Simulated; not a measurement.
# BaZn2P2: the cost of one run

Code: an electronic-structure code. PAW datasets, plane waves. Spin-unpolarised throughout; all numbers are computed.

**1. Starting point**

The unstrained cell was relaxed with r2SCAN; in each strained cell the atoms were relaxed again with r2SCAN. Names of k-points are those of the unstrained zone, where strain can split equivalent points. First state: no strain.

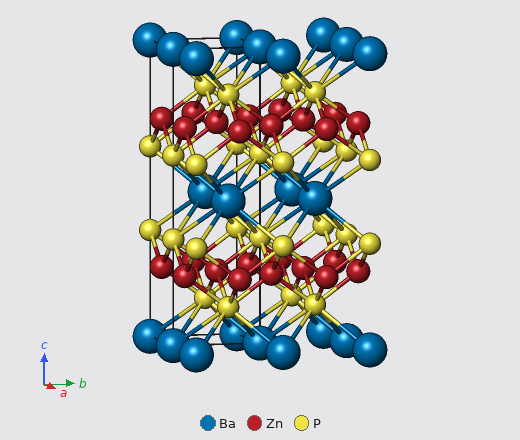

View slightly off an axis; barium blue, zinc red, phosphorus yellow. 2×2×1 conventional cells are drawn.

As a file:

Space group I4/mmm (No. 139). a = 4.001 Å, b = 4.001 Å, c = 13.286 Å, α = 90.00°, β = 90.00°, γ = 90.00°
| atom | site | symmetry | x | y | z |
| --- | --- | --- | --- | --- | --- |
| Ba | 2a | 4/mmm | 0.0000 | 0.0000 | 0.0000 |
| Zn | 4d | -4m2 | 0.0000 | 0.5000 | 0.2500 |
| P | 4e | 4mm | 0.0000 | 0.0000 | 0.3586 |

**2. No strain: PBE**

input.yaml

```yaml
crystal:
  lattice:
    - [-2.0006273471, 2.0006273471, 6.642794821]
    - [2.0006273471, -2.0006273471, 6.642794821]
    - [2.0006273471, 2.0006273471, -6.642794821]
  atoms:
    - { symbol: Ba, position: [0.0, 0.0, 0.0] }
    - { symbol: Zn, position: [0.75, 0.25, 0.5] }
    - { symbol: Zn, position: [0.25, 0.75, 0.5] }
    - { symbol: P, position: [0.3585751754, 0.3585751754, 0.0] }
    - { symbol: P, position: [0.6414248246, 0.6414248246, 0.0] }
kpoints:
  mp_grid: { grid: [10, 10, 10] }
  band_path:
    path:
      - [0.0, 0.0, 0.0]
      - [0.0, 0.0, 0.5]
      - [0.25, 0.25, 0.25]
      - [0.0, 0.5, 0.0]
      - [0.5, 0.5, -0.5]
      - [0.2726762238, 0.7273237762, -0.2726762238]
      - [-0.2726762238, 0.2726762238, 0.2726762238]
      - [-0.0453524475, 0.0453524475, 0.5]
      - [0.5, 0.5, -0.0453524475]
    npoints: 1
hamiltonian:
  xc: pbe
scf:
  occupations: { method: fermi_dirac, width: 0.02 }
  n_extra_bands: 5
output:
  forces: true
  stress: true
  eigenvalues: true
  write_density: true
  write_potential: true
  elf: true
  volumetric_format: npy
```

Launch:

```
$ dft run input.yaml --threads 4 --pin off --max-ram 4608MiB --backend cpu --events-out ev --progress --plain --runs-dir out
```

**Question.** How long does this run take on 4 threads of Arm Neoverse V2, shared host, and how much memory does it need?

About 8.7 s, with a peak of 0.35 GiB.
